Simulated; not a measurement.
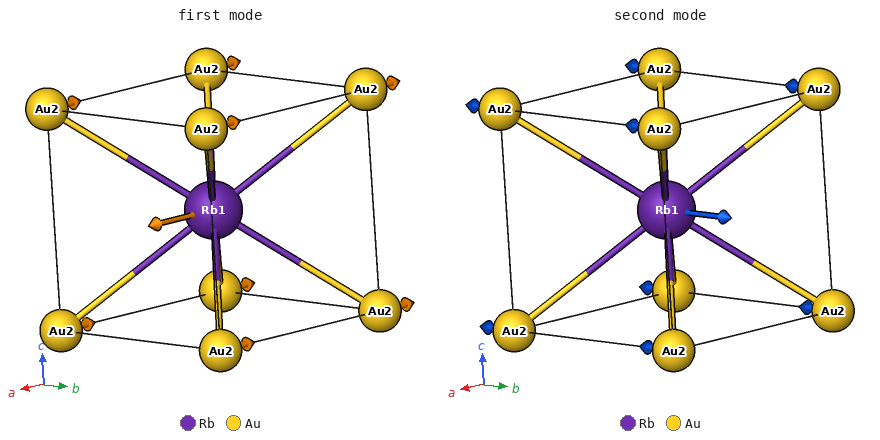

The system is RbAu (Pm-3m, No. 221; 2 atoms in the cell); the picture shows the reference structure; its two panels give the patterns of the first and the second mode as arrows. The energy is mapped over two normal modes frozen in (zone-centre modes of the 2-atom cell of this scan). First axis: amplitude of mode 4 (84 cm⁻¹), largest displacement. Second axis: amplitude of mode 5 (84 cm⁻¹), largest displacement. Nothing is relaxed (the cell and all other modes fixed). The grid has 7 × 7 points; 10 points were computed and 39 follow by symmetry. Points are written as (first, second). Energies: meV per cell, counted from the lowest grid point. Method: DFT LDA, scalar-relativistic, plane waves, PAW. Settings: cutoff 420 eV, k-mesh 12×12×12, gaussian smearing 0.15 eV, no spin polarisation.

Its coordinates:

```xyz
2
Lattice="3.9024 0.0000 0.0000 0.0000 3.9024 0.0000 0.0000 0.0000 3.9024" Properties=species:S:1:pos:R:3 pbc="T T T"
Rb    1.9512    1.9512    1.9512
Au    0.0000    0.0000    0.0000
```

The input of one point:

```yaml
crystal:
  lattice:
    - [3.9023759382, 0.0, 0.0]
    - [0.0, 3.9023759382, 0.0]
    - [0.0, 0.0, 3.9023759382]
  atoms:
    - { symbol: Rb, position: [0.5, 0.5, 0.5] }
    - { symbol: Au, position: [0.0, 0.0, 0.0] }
basis:
  ecutwfc: 420
kpoints:
  mp_grid: { grid: [12, 12, 12] }
hamiltonian:
  xc: lda
  pseudopotentials: { kind: paw }
scf:
  occupations: { method: gaussian, width: 0.15 }
output:
  forces: true
  stress: true
  eigenvalues: true
```

Range: amplitude of mode 4 (84 cm⁻¹), largest displacement from −0.193 to 0.193 Å; amplitude of mode 5 (84 cm⁻¹), largest displacement from −0.193 to 0.193 Å.

> What landscape does the calculation give?

The lowest grid point is at (0.000 Å, 0.000 Å). No other kind of well shows on this grid. The highest grid point, (−0.193 Å, −0.193 Å), lies 129 meV above the lowest.

| second ↓, first → | −0.193 | −0.129 | −0.064 | 0.000 | 0.064 | 0.129 | 0.193 |
| --- | --- | --- | --- | --- | --- | --- | --- |
| 0.193 | 129 | 91 | 67 | 60 | 67 | 91 | 129 |
| 0.129 | 91 | 55 | 34 | 27 | 34 | 55 | 91 |
| 0.064 | 67 | 34 | 13 | 7 | 13 | 34 | 67 |
| 0.000 | 60 | 27 | 7 | 0 | 7 | 27 | 60 |
| −0.064 | 67 | 34 | 13 | 7 | 13 | 34 | 67 |
| −0.129 | 91 | 55 | 34 | 27 | 34 | 55 | 91 |
| −0.193 | 129 | 91 | 67 | 60 | 67 | 91 | 129 |

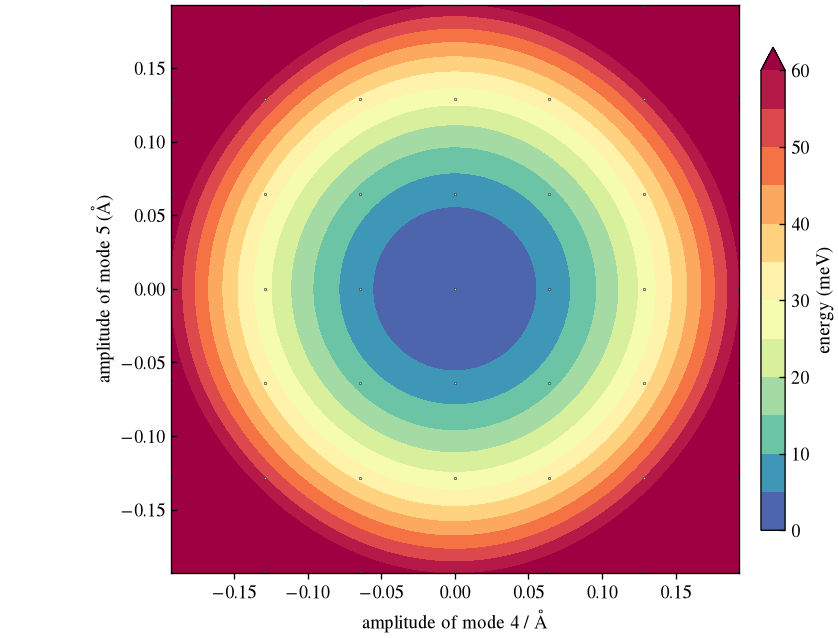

The picture shows filled contours, dots at the grid points, one colour for all values above the top of the scale. Between grid points the surface is interpolated.

Each point was launched as `dft run input.yaml --threads 1 --pin off --max-ram 2048MiB --backend cpu --events-out ev --progress --plain --runs-dir out`. Time for the 10 points that were run: 9 min on 1 thread of Arm Neoverse N1, with other jobs on the host.
